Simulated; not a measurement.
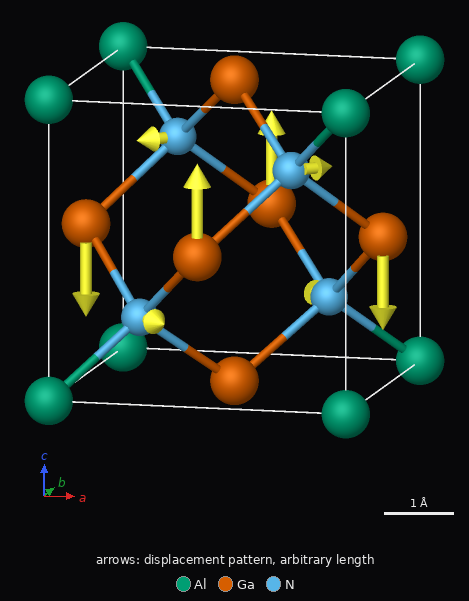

The lowest optical mode of a crystal of AlGa3N4, space group P-43m (No. 215), at the zone centre. The yellow arrows give the relative displacements of the atoms. A ball-and-stick model of the cell of the calculation, seen slightly off an axis.

Theory: DFT PBEsol, scalar-relativistic, plane waves, PAW. (plane-wave cutoff 420 eV; k-point mesh 6 × 6 × 6; occupations fixed; no spin polarisation)

Frequencies are those without the non-analytic (LO–TO) term.

### Is the structure stable against all modes at this point?

Yes: this softest mode has a real frequency, and so have all others here. That speaks for this wave vector alone: the rest of the zone isn't judged here. This is the T₁ mode (triply degenerate; one member of the set is drawn) at 5.65 THz, the lowest optical level, silent by symmetry (neither infrared- nor Raman-active). The Al atoms stay at rest; atoms of one kind move against one another, with no net shift of any sublattice; it mainly bends the Al–N, Ga–N bonds; the kinetic energy is shared as Ga 93 %, N 7 %.

Cost: the PBEsol phonon run behind this took 1.9 min (wall time) on 4 threads of Intel Xeon 6975P-C (Granite Rapids), with a peak memory of 2 GiB. Command: `dft run input.yaml --threads 4 --pin off --max-ram 12288MiB --backend cpu --events-out ev --progress --plain --runs-dir out`. The host was shared, so the time is rough. The program was a development build.
